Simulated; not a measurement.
Given this structure:

```cif
data_structure
_symmetry_space_group_name_H-M 'F m -3 m'
_symmetry_Int_Tables_number 225
_cell_length_a 6.1969
_cell_length_b 6.1969
_cell_length_c 6.1969
_cell_angle_alpha 90.000
_cell_angle_beta 90.000
_cell_angle_gamma 90.000
_cell_volume 237.97
loop_
_atom_site_label
_atom_site_type_symbol
_atom_site_symmetry_multiplicity
_atom_site_Wyckoff_symbol
_atom_site_fract_x
_atom_site_fract_y
_atom_site_fract_z
_atom_site_occupancy
Tl1 Tl 4 a 0.00000 0.00000 0.00000 1
Cl1 Cl 4 b 0.50000 0.00000 0.00000 1
```

### Before looking at a picture, describe the arrangement of atoms.

The material is TlCl. The lattice is face-centred cubic and the space group Fm-3m (No. 225). In terms of structure types, this is rock salt (NaCl type). Cell content 4 Tl, 4 Cl; Z = 4. Around each Tl lie six Cl in an octahedral arrangement at 3.10 Å. Each Cl atom is coordinated by six Tl in an octahedral arrangement at 3.10 Å. The bonds build a three-dimensional framework.

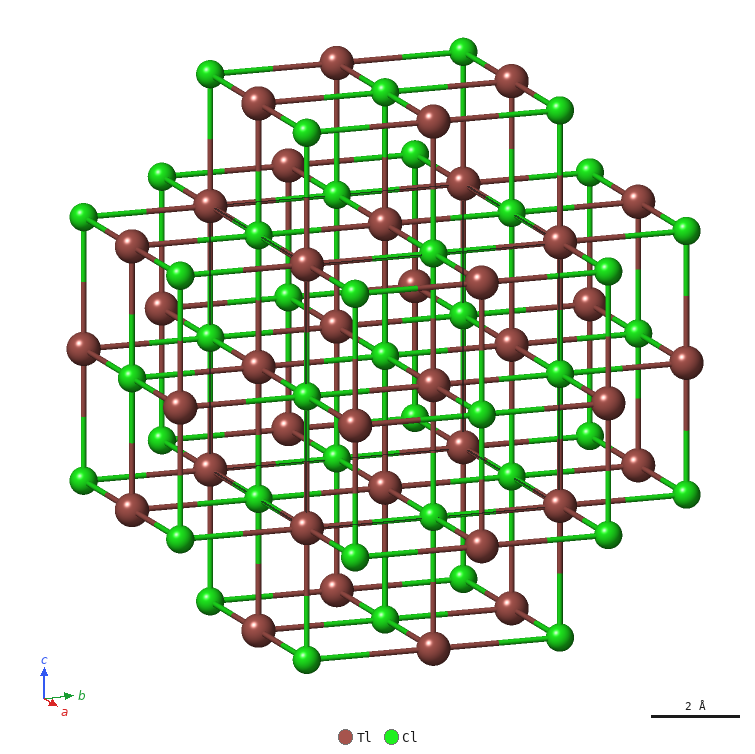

The figure gives a ball-and-stick picture of the atoms, viewed slightly off an axis. The parallelepiped is the conventional unit cell. Neighbours across the faces are drawn wherever a bond reaches them.

The cell started as a structure listed in the Materials Project. This is the structure after a relaxation with DFT LDA, scalar-relativistic, plane waves, PAW.

A run of the LDA cell relaxation behind this (2 atoms in its input) took 13 s on one thread (processor not recorded). The program was a development build.
